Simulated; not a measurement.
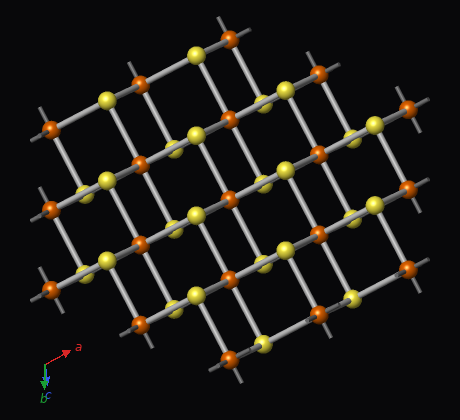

The net above was derived from one of the structures below (computed or model cells, partly hypothetical) by pruning terminal atoms and folding two-connected atoms into edges (only the bonds listed count; of a layer or chain structure one layer or chain is shown).

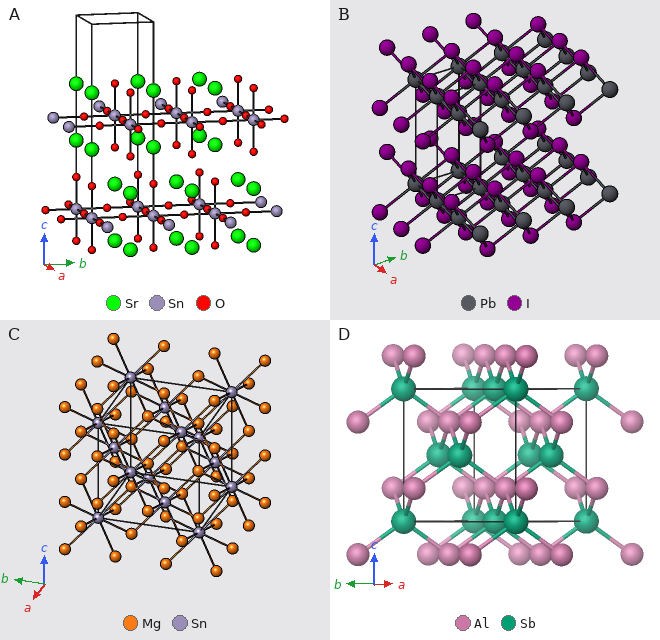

A: Sr2SnO4 (bonds: O–Sn below 2.3 Å)
B: PbI₂ (bonds: I–Pb below 3.7 Å)
C: Mg2Sn (bonds: Mg–Sn below 3.3 Å)
D: AlSb (bonds: Al–Sb below 3 Å)
All are geometries used in or obtained from electronic-structure calculations.

Which structure gives this net?

B, PbI₂: a binodal (3,6)-connected, two-periodic (layers) net; I is a 3-connected node; Pb is a 6-connected node, in the ratio 2:1. It is the kgd net, known from the layers of CdI2 (1T type). The others give a uninodal 4-connected, two-periodic (layers) net (A), a binodal (4,8)-connected, three-periodic net (C) and a uninodal 4-connected, three-periodic net (D).

Timing: 4 timed runs behind this (inputs of 2 to 7 atoms) took 16 to 52 s of wall time each, on 1 to 2 threads of various AMD EPYC, Arm Neoverse and Intel Xeon processors. The hosts were shared, and the program was a development build.
